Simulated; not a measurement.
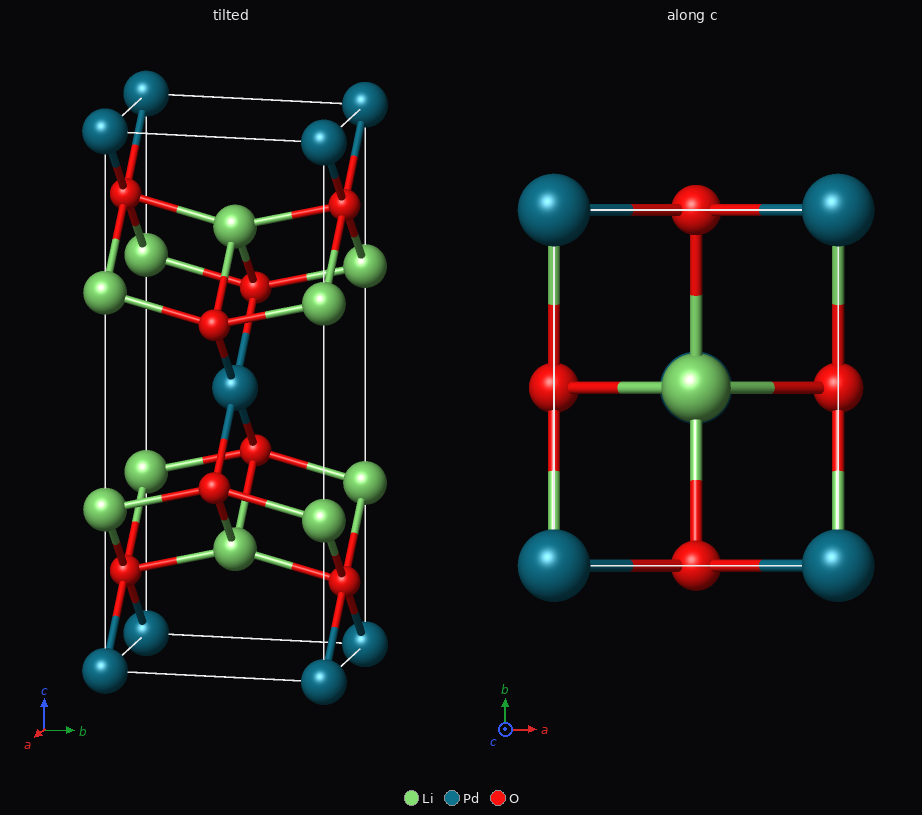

Crystal structure, ball-and-stick style, seen slightly off an axis and along the c axis. The conventional unit cell is drawn as a box. Cell: a = 2.99 Å, b = 3.74 Å, c = 9.20 Å, α = 90.00°, β = 90.00°, γ = 90.00°.

Origin of the cell: a structure as deposited in the Crystallography Open Database. Earlier steps of the study may have refined or changed the cell and positions. A calculation with the program used it as input.

Summary of the structure:

The solid is Li$_{2}$PdO$_{2}$. The symmetry is that of Immm (No. 71), on a body-centred orthorhombic lattice. Atoms per cell: 10 (4 Li, 2 Pd, 4 O). The coordination shell of Li holds four O at about 1.9 to 2.0 Å. Pd bonds to four O in a square planar arrangement at about 2.0 Å. The O atoms are each bonded to four Li and two Pd (about 1.9 to 2.0 Å to Li, 2.0 Å to Pd). Some metal-metal contacts may not be counted. With all bonds counted the structure is a three-dimensional framework. Leaving out the bonds to Li, what remains is PdO2 chains along [100].

Results below were computed with an electronic-structure code, DFT r2SCAN, scalar-relativistic, plane waves, PAW; the settings were a kinetic-energy cutoff of 500 eV, k-points about 0.22 Å⁻¹ apart, Gaussian smearing of 0.02 eV, no spin polarisation.

Metal or not?

A semiconductor at this level, with a gap of 1.61 eV, indirect.

What are the atomic charges by Bader's partition?

Li +0.89 e; Pd +0.72 e; O -1.25 e.

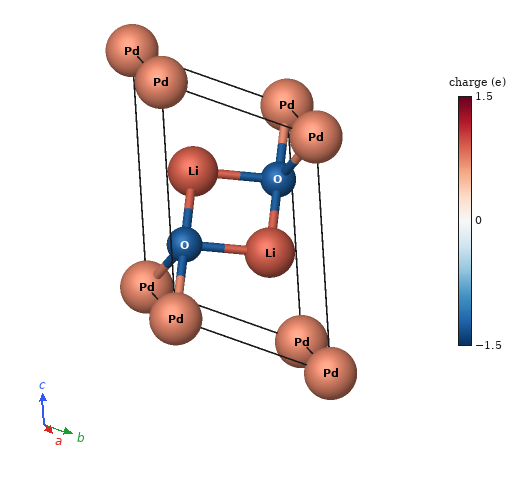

The atoms coloured by those charges. The run's cell of 5 atoms is drawn in a reduced setting, so axes and origin can differ from the first picture.

Is the structure in equilibrium?

Yes. All forces vanish to within 0.01 eV/Å. The pressure is 0.0 GPa, close to zero.

The r2SCAN single point behind this (5 atoms in its input) took 2.7 min of wall time on one thread (processor not recorded). The program was a development build.
